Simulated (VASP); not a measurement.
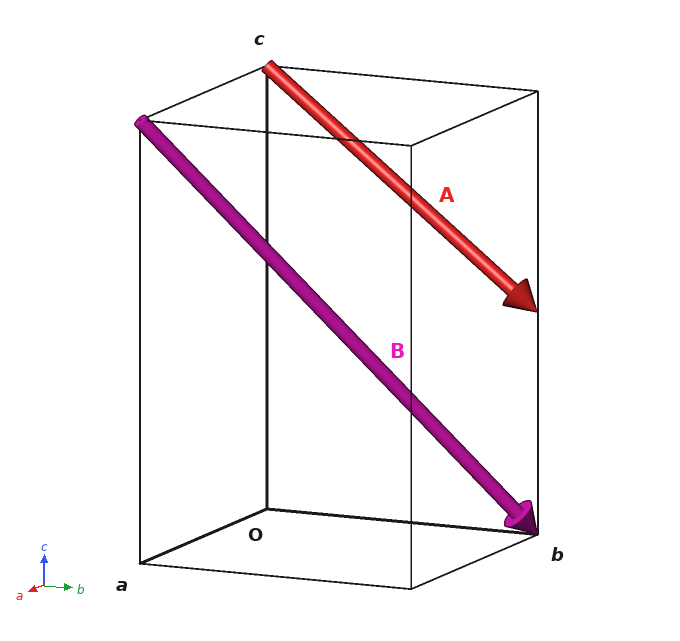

For BPO₄, coordinates from a relaxation with VASP Kohn-Sham DFT of a periodic cell, PW91, VASP PAW PBE potentials, recommended in VASP: each arrow starts at a corner of the unit cell and ends on its surface; where a tip isn't a corner, dashed lines run from it parallel to the axes. Symmetry computed with spglib at a tolerance of 0.002 Å; standard conventional cell.

a = 4.436 Å, b = 4.436 Å, c = 6.707 Å, α = 90.00°, β = 90.00°, γ = 90.00°.

Give [uvw] of each arrow.

Arrow A runs from (0, 0, 1) to (0, 1, 1/2), so [0 2 −1]; Arrow B runs from (1, 0, 1) to (0, 1, 0), so [−1 1 −1].

How long is the vector ua + vb + wc in each case, and what angles do the directions make?

A 11.121 Å; B 9.183 Å. A–B: 34.3°.

In I-4, No. 82, how many directions are equivalent to A (Laue class 4/m, both senses counted)?

8.

The PW91 cell relaxation behind this (6 atoms in its input) took 33 min on one MPI rank of Intel Xeon Platinum 8488C (Sapphire Rapids). Launch command: `mpirun -np 1 vasp_std > vasp.out`. The host was shared with other jobs.
